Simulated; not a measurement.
Cr

The calculation's input:

```
crystal:
  lattice:
    - [2.714, 0.0, 0.0]
    - [-1.357, 2.3503929459, 0.0]
    - [0.0, 0.0, 4.41]
  atoms:
    - { symbol: Cr, position: [0.3333333333, 0.6666666667, 0.25], spin: 0.5, spin_axis: [0.0, 0.0, 1.0] }
    - { symbol: Cr, position: [0.6666666667, 0.3333333333, 0.75], spin: 0.5, spin_axis: [0.70710678, 0.0, -0.70710678] }
magnetization:
  noncollinear: true
  spin_locking: { lock_directions: true }
kpoints:
  mp_grid: { grid: [12, 12, 7] }
scf:
  occupations: { method: fermi_dirac, width: 0.03 }
  max_iter: 150
  lower_state_search: "off"
hamiltonian:
  xc: lda
  pseudopotentials: { kind: paw }
output:
  eigenvalues: false
  write_density: true
  write_potential: true
  elf: true
  volumetric_format: npy
```

Launched as:

```sh
dft run input.yaml --threads 2 --pin off --max-ram 4096MiB --backend cpu --events-out ev --progress --plain --runs-dir out
```

Below, planes, directions and counts refer to the conventional cell (a = 2.71 Å, b = 2.71 Å, c = 4.41 Å, α = 90.00°, β = 90.00°, γ = 120.00°).

Space group P6₃/mmc; the program warned that a starting moment wasn't kept; with non-collinear spins.

All numbers below come from an electronic-structure code, DFT, LDA, PAW with the program's default frozen-core files, scalar-relativistic.

**What will maps of the valence pseudo-density and electron localisation function show?**

Cr–Cr (2.71 Å): ρ is about 0.26 e/Å³ halfway; the ELF is about 0.30 at the midpoint.

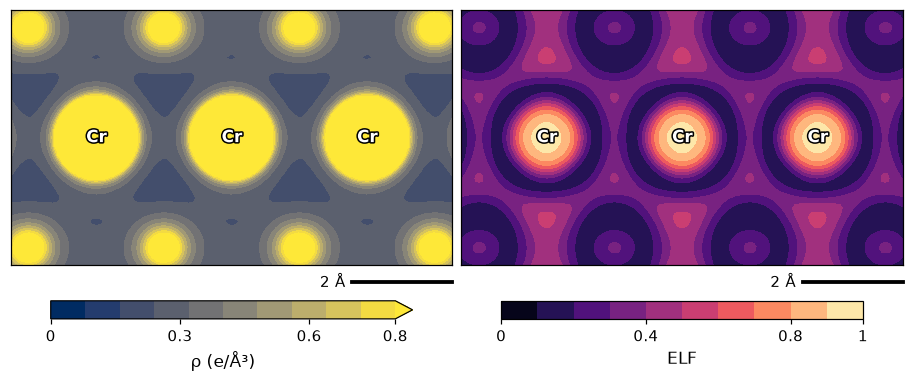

Computed valence pseudo-density and electron localisation function on the (100) plane of the conventional cell, in this order. Atoms just off the plane (Cr, 0.8 Å away) can leave unmarked features too.

Core electrons are frozen (PAW), and the valence fields are smoothed inside the atomic spheres.

The run behind this (2 atoms in its input) took 17 s of wall time on 2 threads of Intel Xeon 6975P-C (Granite Rapids), with a peak memory of 0.44 GiB. The host was shared, and the program was a development build.
